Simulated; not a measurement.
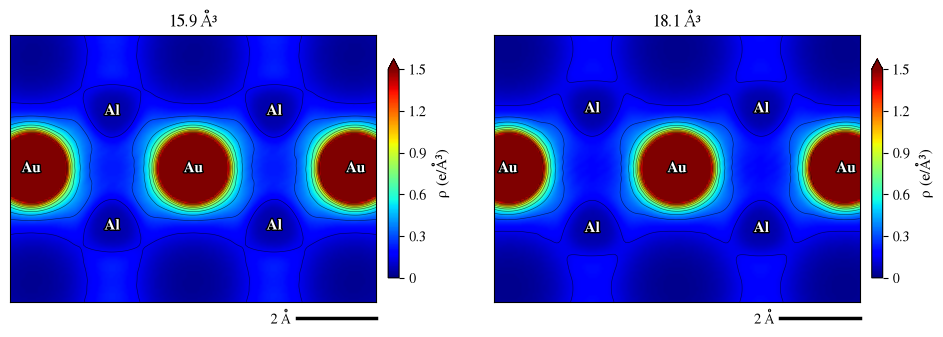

Al2Au. The valence pseudo-density of cells scaled evenly to different volumes (given per atom above each panel), on the (011̄) plane of each (indices in the axes of the cell below), at one length scale and on one colour scale.

All numbers below come from Kohn-Sham DFT of a periodic cell, r2SCAN, built-in PAW.

The density is the valence pseudo-density of a PAW calculation; it isn't the true density close to the nuclei.

The largest cell:

```yaml
crystal:
  lattice:
    - [0.00000, 3.00386, 3.00386]
    - [3.00386, 0.00000, 3.00386]
    - [3.00386, 3.00386, 0.00000]
  atoms:
    - { symbol: Au, position: [0.00000, 0.00000, 0.00000] }
    - { symbol: Al, position: [0.75000, 0.75000, 0.75000] }
    - { symbol: Al, position: [0.25000, 0.25000, 0.25000] }
```

| volume (Å³/atom) | Al–Au contact in the plane (Å) | ρ at its midpoint (e/Å³) | pressure (GPa) | 
| --- | --- | --- | --- |
| 15.93 | 2.495 | 0.490 | 20.0 | 
| 16.83 | 2.540 | ? | ? | 
| 18.07 | 2.601 | 0.411 | 0.0 | 

What values belong in the row with question marks?

Answer. Over the known rows ln ρ falls by 1.66 per Å of Al–Au distance (the line through the two), which gives 0.455 e/Å³ at 2.540 Å; the calculation gives 0.454 e/Å³. For the pressure, a straight line in volume between the neighbouring rows gives 11.6 GPa; the calculation gives 10.0, lower because pressure rises ever faster on compression.

Cost: 3 timed runs behind this (r2SCAN cell relaxation; inputs of 3 atoms) needed 11 to 18 s of wall time each, on 2 threads of Arm Neoverse V1. Launch command: `dft run input.yaml --threads 2 --pin off --max-ram 5632MiB --backend cpu --events-out ev --progress --plain --runs-dir out`. The hosts were shared with other jobs. The program was a development build.
